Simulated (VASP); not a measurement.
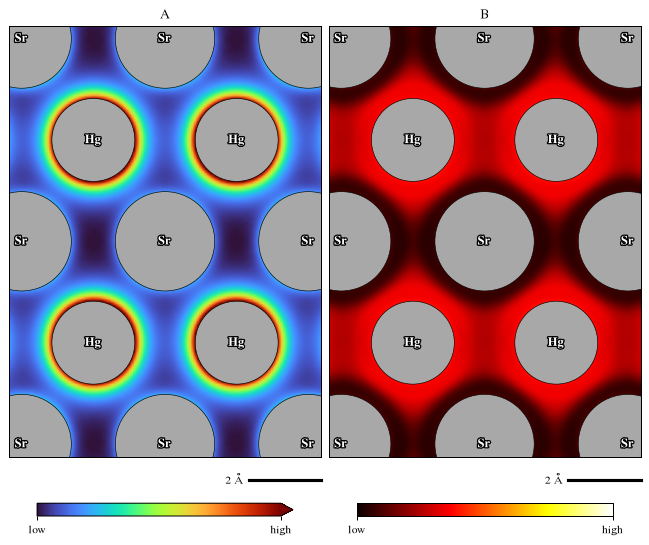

SrHg: 2 fields on the (101̄) plane of the conventional cell, with unlabelled colour scales. Grey discs cover the atomic cores.

Space group Pm-3m; a structure from a database of computed crystals, not necessarily the ambient phase.

All numbers below come from Kohn-Sham DFT of a periodic cell, PBE, VASP PAW PBE potentials, recommended in VASP 6.6.1.

**Which field does each panel show? The fields are: electron localisation function and valence pseudo-density.**

Panel A: valence pseudo-density. Panel B: electron localisation function. From the grid: Sr–Hg (3.43 Å): ρ at the midpoint is about 0.1 e/Å³; the ELF is about 0.15 at the midpoint; no localised pair shows between them.

The PBE single point behind this (2 atoms in its input) took 6.2 s on one MPI rank of AMD EPYC 9R45 (Zen 5). Command: `mpirun -np 1 vasp_std > vasp.out`. The host was shared with other jobs, which can slow a run.
